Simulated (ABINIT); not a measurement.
# Bi: phonon bands calculation (part 1 of 3)

System: Bi (1 atom in the cell).
Method: Kohn-Sham DFT of a periodic cell, PBEsol, PseudoDojo NC SR PBEsol v0.4.1 standard, no spin polarisation (ABINIT 10.8.3).

The structure derives from a Materials Project entry.

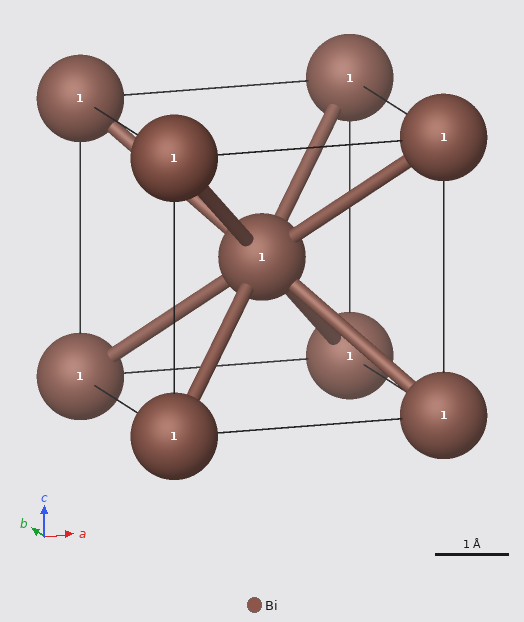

Fig. 1: The input geometry (ball-and-stick view of the cell 2 times as large as that of the calculation, set on its symmetry axes, seen slightly off an axis; atoms are numbered from 1 in the order of the input). An atom can appear more than once, as a periodic image.

**Key numbers**

| quantity | value |
| --- | --- |
| outcome | converged |
| space group (tolerance 0.01 Å) | Im-3m (229) |
| electrons treated | 15 |
| free energy | −2229.2786 eV |
| Fermi energy | 6.430 eV |
| gap on the k-point mesh | none (metallic) |
| pressure | −1.16 GPa |
| largest force (length of the vector) | under 0.001 eV/Å |
| hardware | 4 threads of Intel Xeon (Sapphire Rapids), 16 GiB of memory available, shared host |

Further notes kept with the run: chneut/=0 not allowed with q/=0 => chneut reset to 0 locally; asr/=0 not allowed with q/=0 => asr reset to 0 locally. Points of doubt noted for this run: k mesh coarse for metal response. Spin–orbit coupling is left out, which matters for Bi.

**Input file**
```
# Datasets
ndtset 4

# Pseudopotentials
pp_dirpath "./"
pseudos "Bi.upf"

# Structure
acell 3*1.0 Angstrom
rprim
    -1.9708524900     1.9708524900     1.9708524900
     1.9708524900    -1.9708524900     1.9708524900
     1.9708524900     1.9708524900    -1.9708524900
ntypat 1
znucl 83
natom 1
typat 1
chkprim 0
chksymtnons 0
tolsym 1.0e-6
xred
            0.0            0.0            0.0

# Plane-wave basis
ecut 33.0
ecutsm 0.5

# k points
ngkpt 8 8 8
nshiftk 1
shiftk 0.0 0.0 0.0

# Exchange and correlation
ixc -116133

# Bands and occupations
nband 16
occopt 3
tsmear 0.00367493

# SCF cycle
nstep 80

# Output
prteig 0
prtebands 0
prtwf 0
prtden 0
prtpot 0

# Dataset 1: ground state
kptopt1 1
tolvrs1 1.0e-15
prtwf1 1
tolwfr1 1.0e-14
nbdbuf1 4
nline1 6

# Dataset 2: response at q = 0 to atomic displacements
rfphon2 1
rfatpol2 1 1
rfdir2 1 1 1
getwfk2 1
kptopt2 2
nqpt2 1
qpt2 0.0 0.0 0.0
tolvrs2 1.0e-9

# Dataset 3: atomic displacements at q = 0.5 0.0 0.0
rfphon3 1
rfatpol3 1 1
rfdir3 1 1 1
getwfk3 1
kptopt3 3
nqpt3 1
qpt3 1/2 0.0 0.0
tolvrs3 1.0e-9

# Dataset 4: atomic displacements at q = 0.5 0.5 0.5
rfphon4 1
rfatpol4 1 1
rfdir4 1 1 1
getwfk4 1
kptopt4 3
nqpt4 1
qpt4 1/2 1/2 1/2
tolvrs4 1.0e-9
```

**File mrgddb.in**
```
merged_DDB
Bi
4
runo_DS1_DDB
runo_DS2_DDB
runo_DS3_DDB
runo_DS4_DDB
```

**File anaddb.abi**
```
ddb_filepath "merged_DDB"
output_file "anaddb.abo"
outdata_prefix "ana"
asr 2
chneut 0
dipdip 0
dieflag 0
enunit 0
ifcflag 1
brav 1
ngqpt 2 2 2
nqshft 1
q1shft 0.0 0.0 0.0
nqpath 6
ndivsm 6
qpath
     0.0000000000     0.0000000000     0.0000000000
     0.5000000000    -0.5000000000     0.5000000000
     0.0000000000     0.0000000000     0.5000000000
     0.0000000000     0.0000000000     0.0000000000
     0.2500000000     0.2500000000     0.2500000000
     0.5000000000    -0.5000000000     0.5000000000
prtdos 2
ng2qpt 20 20 20
dosdeltae 2.0e-5
```

Launch command:
```bash
mpirun --bind-to none -np 4 abinit run.abi > log 2>&1
mrgddb < mrgddb.in > mrgddb.log 2>&1
anaddb anaddb.abi > anaddb.log 2>&1
```

**Log**
```
.Version 10.8.3 of ABINIT
 DATASET    1 : space group Im -3 m (#229); Bravais cI (body-center cubic)
================================================================================
 Values of the parameters that define the memory need for DATASET  1.
     intxc =       0    ionmov =       0      iscf =       7    lmnmax =       6
     lnmax =       6     mgfft =      36  mpssoang =       3    mqgrid =    3001
     natom =       1  nloc_mem =       1    nspden =       1   nspinor =       1
    nsppol =       1      nsym =      48    n1xccc =    2501    ntypat =       1
    occopt =       3   xclevel =       2
       mpw =        1920          nfft =       46656          nkpt =          29
================================================================================
================================================================================

 DATASET    2 : space group Im -3 m (#229); Bravais cI (body-center cubic)
================================================================================
 Values of the parameters that define the memory need for DATASET  2 (RF).
     intxc =       0      iscf =       7    lmnmax =       6     lnmax =       6
     mgfft =      36  mpssoang =       3    mqgrid =    3001     natom =       1
  nloc_mem =       1    nspden =       1   nspinor =       1    nsppol =       1
      nsym =      48    n1xccc =    2501    ntypat =       1    occopt =       3
   xclevel =       2
      nfft =       46656          nkpt =         260
================================================================================
================================================================================

 DATASET    3 : space group Im -3 m (#229); Bravais cI (body-center cubic)
================================================================================
 Values of the parameters that define the memory need for DATASET  3 (RF).
     intxc =       0      iscf =       7    lmnmax =       6     lnmax =       6
     mgfft =      36  mpssoang =       3    mqgrid =    3001     natom =       1
  nloc_mem =       1    nspden =       1   nspinor =       1    nsppol =       1
      nsym =      48    n1xccc =    2501    ntypat =       1    occopt =       3
   xclevel =       2
      nfft =       46656          nkpt =         512
================================================================================
================================================================================

 DATASET    4 : space group Im -3 m (#229); Bravais cI (body-center cubic)
================================================================================
 Values of the parameters that define the memory need for DATASET  4 (RF).
     intxc =       0      iscf =       7    lmnmax =       6     lnmax =       6
     mgfft =      36  mpssoang =       3    mqgrid =    3001     natom =       1
  nloc_mem =       1    nspden =       1   nspinor =       1    nsppol =       1
      nsym =      48    n1xccc =    2501    ntypat =       1    occopt =       3
   xclevel =       2
      nfft =       46656          nkpt =         512
================================================================================
================================================================================

--------------------------------------------------------------------------------
------------- Echo of variables that govern the present computation ------------
--------------------------------------------------------------------------------
 -outvars: echo values of preprocessed input variables --------
            acell      1.8897261259E+00  1.8897261259E+00  1.8897261259E+00 Bohr
              amu      2.08980370E+02
          chkprim           0
      chksymtnons           0
             ecut      3.30000000E+01 Hartree
           ecutsm      5.00000000E-01 Hartree
           getwfk1          0
           getwfk2          1
           getwfk3          1
           getwfk4          1
                       outvar_i_n : Printing only first  50 k-points.
              ixc     -116133
           jdtset        1    2    3    4
                       outvar_i_n : Printing only first  50 k-points.
           kptopt1          1
           kptopt2          2
           kptopt3          3
           kptopt4          3
         kptrlatt        8    0    0      0    8    0      0    0    8
          kptrlen      5.16064045E+01
            natom           1
            nband1         16
            nband2         16
            nband3         16
            nband4         16
           nbdbuf1          4
           nbdbuf2          2
           nbdbuf3          2
           nbdbuf4          2
           ndtset           4
            ngfft          36      36      36
             nkpt1         29
             nkpt2        260
             nkpt3        512
             nkpt4        512
            nline1          6
            nline2          4
            nline3          4
            nline4          4
             nqpt1          0
             nqpt2          1
             nqpt3          1
             nqpt4          1
            nstep          80
             nsym          48
           ntypat           1
                       prtocc : prtvol=0, do not print more k-points.
                       prtocc : prtvol=0, do not print more k-points.
                       prtocc : prtvol=0, do not print more k-points.
           occopt           3
        optdriver1          0
        optdriver2          1
        optdriver3          1
        optdriver4          1
           prtden           0
        prtebands           0
           prteig           0
            prtwf1          1
            prtwf2          0
            prtwf3          0
            prtwf4          0
              qpt1     0.00000000E+00  0.00000000E+00  0.00000000E+00
              qpt2     0.00000000E+00  0.00000000E+00  0.00000000E+00
              qpt3     5.00000000E-01  0.00000000E+00  0.00000000E+00
              qpt4     5.00000000E-01  5.00000000E-01  5.00000000E-01
           rfphon1          0
           rfphon2          1
           rfphon3          1
           rfphon4          1
            rprim     -1.9708524900E+00  1.9708524900E+00  1.9708524900E+00
                       1.9708524900E+00 -1.9708524900E+00  1.9708524900E+00
                       1.9708524900E+00  1.9708524900E+00 -1.9708524900E+00
          spgroup         229
           tolsym      1.00000000E-06
           tolvrs1     1.00000000E-15
           tolvrs2     1.00000000E-09
           tolvrs3     1.00000000E-09
           tolvrs4     1.00000000E-09
           tolwfr1     1.00000000E-14
           tolwfr2     0.00000000E+00
           tolwfr3     0.00000000E+00
           tolwfr4     0.00000000E+00
           tsmear      3.67493000E-03 Hartree
            typat      1
                       outvars : Printing only first  50 k-points.
            znucl       83.00000

================================================================================

 chkinp: Checking input parameters for consistency, jdtset=   1.

 chkinp: Checking input parameters for consistency, jdtset=   2.

 chkinp: Checking input parameters for consistency, jdtset=   3.

 chkinp: Checking input parameters for consistency, jdtset=   4.

================================================================================
== DATASET  1 ==================================================================

--- !DatasetInfo
iteration_state: {dtset: 1, }
dimensions: {natom: 1, nkpt: 29, mband: 16, nsppol: 1, nspinor: 1, nspden: 1, mpw: 1920, }
cutoff_energies: {ecut:  33.0, pawecutdg:  -1.0, }
electrons: {nelect:   1.50000000E+01, charge:   0.00000000E+00, occopt:   3.00000000E+00, tsmear:   3.67493000E-03, }
meta: {optdriver: 0, ionmov: 0, optcell: 0, iscf: 7, paral_kgb: 0, }
...

 Real(R)+Recip(G) space primitive vectors, cartesian coordinates (Bohr,Bohr^-1):
 R(1)= -3.7243714  3.7243714  3.7243714  G(1)=  0.0000000  0.1342508  0.1342508
 R(2)=  3.7243714 -3.7243714  3.7243714  G(2)=  0.1342508  0.0000000  0.1342508
 R(3)=  3.7243714  3.7243714 -3.7243714  G(3)=  0.1342508  0.1342508  0.0000000
 Unit cell volume ucvol=  2.0664217E+02 bohr^3
 Angles (23,13,12)=  1.09471221E+02  1.09471221E+02  1.09471221E+02 degrees

 getcut: wavevector=  0.0000  0.0000  0.0000  ngfft=  36  36  36
         ecut(hartree)=     33.000   => boxcut(ratio)=   2.15808

--- Pseudopotential description ------------------------------------------------
- pspini: atom type   1  psp file is ./Bi.upf
  83.00000  15.00000  180301                  znucl, zion, pspdat
12 -116133 2 -1 1472                          pspcod,pspxc,lmax,lloc,mmax
     nproj     2     2     2

   6.43511670E+02                                ecore*ucvol(ha*bohr**3)
--------------------------------------------------------------------------------

================================================================================

--- !BeginCycle
iteration_state: {dtset: 1, }
solver: {iscf: 7, nstep: 80, nline: 6, wfoptalg: 0, }
tolerances: {tolwfr: 1.00E-14, tolvrs: 1.00E-15, }
...

     iter   Etot(hartree)      deltaE(h)  residm     vres2
 ETOT  1  -81.907924132643    -8.191E+01 3.152E-02 3.126E+00
 ETOT  2  -81.924396007811    -1.647E-02 3.671E-07 3.984E-01
 ETOT  3  -81.924476509775    -8.050E-05 2.966E-06 2.145E-03
 ETOT  4  -81.924476768484    -2.587E-07 1.025E-08 2.813E-05
 ETOT  5  -81.924476770516    -2.032E-09 2.071E-10 2.764E-07
 ETOT  6  -81.924476770550    -3.362E-11 1.678E-12 2.220E-09
 ETOT  7  -81.924476770549     5.969E-13 1.747E-14 9.971E-11
 ETOT  8  -81.924476770552    -3.212E-12 9.775E-15 5.890E-12
 ETOT  9  -81.924476770550     1.904E-12 9.661E-15 4.265E-13
 ETOT 10  -81.924476770549     9.663E-13 9.911E-15 7.010E-15
 ETOT 11  -81.924476770553    -3.723E-12 9.951E-15 1.897E-17

 At SCF step   11  max residual=  9.95E-15 < tolwfr=  1.00E-14 AND vres2   =  1.90E-17 < tolvrs=  1.00E-15 =>converged.

 Cartesian components of stress tensor (hartree/bohr^3)
  sigma(1 1)=  3.93340003E-05  sigma(3 2)=  0.00000000E+00
  sigma(2 2)=  3.93340003E-05  sigma(3 1)=  0.00000000E+00
  sigma(3 3)=  3.93340003E-05  sigma(2 1)=  0.00000000E+00

--- !ResultsGS
iteration_state: {dtset: 1, }
comment   : Summary of ground state results
lattice_vectors:
- [ -3.7243714,   3.7243714,   3.7243714, ]
- [  3.7243714,  -3.7243714,   3.7243714, ]
- [  3.7243714,   3.7243714,  -3.7243714, ]
lattice_lengths: [   6.45080,    6.45080,    6.45080, ]
lattice_angles: [109.471, 109.471, 109.471, ] # degrees, (23, 13, 12)
lattice_volume:   2.0664217E+02
convergence: {deltae: -3.723E-12, res2:  1.897E-17, residm:  9.951E-15, diffor: null, }
etotal    :  -8.19244768E+01
entropy   :   0.00000000E+00
fermie    :   2.36291992E-01
cartesian_stress_tensor: # hartree/bohr^3
- [  3.93340003E-05,   0.00000000E+00,   0.00000000E+00, ]
- [  0.00000000E+00,   3.93340003E-05,   0.00000000E+00, ]
- [  0.00000000E+00,   0.00000000E+00,   3.93340003E-05, ]
pressure_GPa:  -1.1572E+00
xred      :
- [  0.0000E+00,   0.0000E+00,   0.0000E+00, Bi]
cartesian_forces: # hartree/bohr
- [ -0.00000000E+00,  -0.00000000E+00,  -0.00000000E+00, ]
force_length_stats: {min:   0.00000000E+00, max:   0.00000000E+00, mean:   0.00000000E+00, }
...

 Integrated electronic density in atomic spheres:
 ------------------------------------------------
 Atom  Sphere_radius  Integrated_density
    1        2.00000         10.73432482
================================================================================

 ----iterations are completed or convergence reached----

 Mean square residual over all n,k,spin=   18.639E-16; max=  99.512E-16
 reduced coordinates (array xred) for    1 atoms
       0.000000000000      0.000000000000      0.000000000000
 rms dE/dt=  0.0000E+00; max dE/dt=  0.0000E+00; dE/dt below (all hartree)
    1       0.000000000000      0.000000000000      0.000000000000

 cartesian coordinates (angstrom) at end:
    1      0.00000000000000     0.00000000000000     0.00000000000000

 cartesian forces (hartree/bohr) at end:
    1     -0.00000000000000    -0.00000000000000    -0.00000000000000
 frms,max,avg= 0.0000000E+00 0.0000000E+00   0.000E+00  0.000E+00  0.000E+00 h/b

 cartesian forces (eV/Angstrom) at end:
    1     -0.00000000000000    -0.00000000000000    -0.00000000000000
 frms,max,avg= 0.0000000E+00 0.0000000E+00   0.000E+00  0.000E+00  0.000E+00 e/A
 length scales=  1.889726125908  1.889726125908  1.889726125908 bohr
              =  1.000000000000  1.000000000000  1.000000000000 angstroms
 Fermi (or HOMO) energy (hartree) =   0.23629   Average Vxc (hartree)=  -0.39886
 Eigenvalues (hartree) for nkpt=  29  k points:
 kpt#   1, nband= 16, wtk=  0.00195, kpt=  0.0000  0.0000  0.0000 (reduced coord)
  -0.61072   -0.61072   -0.61072   -0.60569   -0.60569   -0.26767    0.42600    0.42600
   0.42600    0.57528    0.63265    0.63265    0.63265    0.66728    0.66728    0.66728
      occupation numbers for kpt#   1
   2.00000    2.00000    2.00000    2.00000    2.00000    2.00000    0.00000    0.00000
   0.00000    0.00000    0.00000    0.00000    0.00000    0.00000    0.00000    0.00000
 prteigrs : prtvol=0 or 1, do not print more k-points.

--- !EnergyTerms
iteration_state     : {dtset: 1, }
comment             : Components of total free energy in Hartree
kinetic             :  3.91050254049784E+01
hartree             :  1.51272590047768E+01
xc                  : -2.14717927170485E+01
Ewald energy        : -5.49641422173478E+01
psp_core            :  3.11413526697333E+00
local_psp           : -4.75940027176338E+01
non_local_psp       : -1.52400435058404E+01
internal            : -8.19235614811421E+01
'-kT*entropy'       : -9.15289411108204E-04
total_energy        : -8.19244767705532E+01
total_energy_eV     : -2.22927858040342E+03
band_energy         : -5.97110050737162E+00
...

 Cartesian components of stress tensor (hartree/bohr^3)
  sigma(1 1)=  3.93340003E-05  sigma(3 2)=  0.00000000E+00
  sigma(2 2)=  3.93340003E-05  sigma(3 1)=  0.00000000E+00
  sigma(3 3)=  3.93340003E-05  sigma(2 1)=  0.00000000E+00

-Cartesian components of stress tensor (GPa)         [Pressure= -1.1572E+00 GPa]
- sigma(1 1)=  1.15724624E+00  sigma(3 2)=  0.00000000E+00
- sigma(2 2)=  1.15724624E+00  sigma(3 1)=  0.00000000E+00
- sigma(3 3)=  1.15724624E+00  sigma(2 1)=  0.00000000E+00
```
